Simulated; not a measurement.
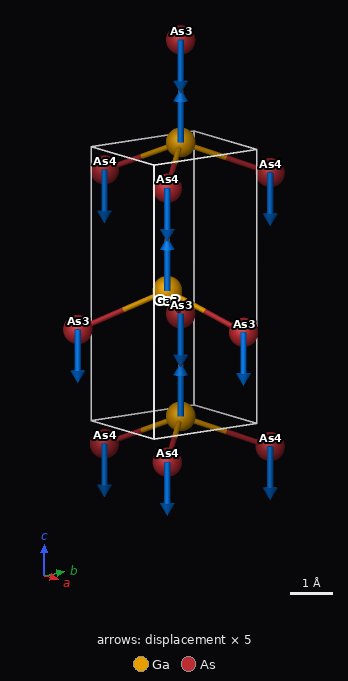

A symmetric starting cell of GaAs. The blue arrows show how the atoms are displaced (without the part that the change of the cell carries along), magnified 5 times. Besides, the cell is strained by +3.5 % along c and −5.5 % across it (volume −7.5 %). Style: ball-and-stick. Shown: the cell of the calculation, slightly off an axis.

Computed with DFT LDA, scalar-relativistic, plane waves, PAW. Set-up: plane-wave cutoff 420 eV; k-point mesh 12 × 12 × 6; occupations gaussian; smearing width 0.05 eV; no spin polarisation.

How are the atoms displaced, and what does the calculation give?

Atoms are displaced by 0.26 Å relative to the cell. No relaxation follows. The starting cell wasn't computed here and needn't be at equilibrium, so pressure and forces aren't due to the change alone. The pressure is 9.7 GPa (not all of it need come from the change, since the unchanged cell can be under pressure at this level too). The principal stresses (compression positive) are 29.1 GPa along c and −0.1 GPa across it. The largest forces, 7.2 eV/Å, act on Ga and As. The forces point straight back along the displacements (cosine −1.00). Among the bonded contacts that change: As–Ga 2.463 → 2.033 Å, As–Ga 2.450 → 2.578 Å. The space group stays P6_3mc (No. 186).

Timing: the LDA single point behind this (4 atoms in its input) took 18 s of wall time on one thread (processor not recorded). The command was `dft run input.yaml --threads 1 --pin off --max-ram 1331MiB --backend cpu --events-out ev --progress --plain --runs-dir out`. The program was a development build.
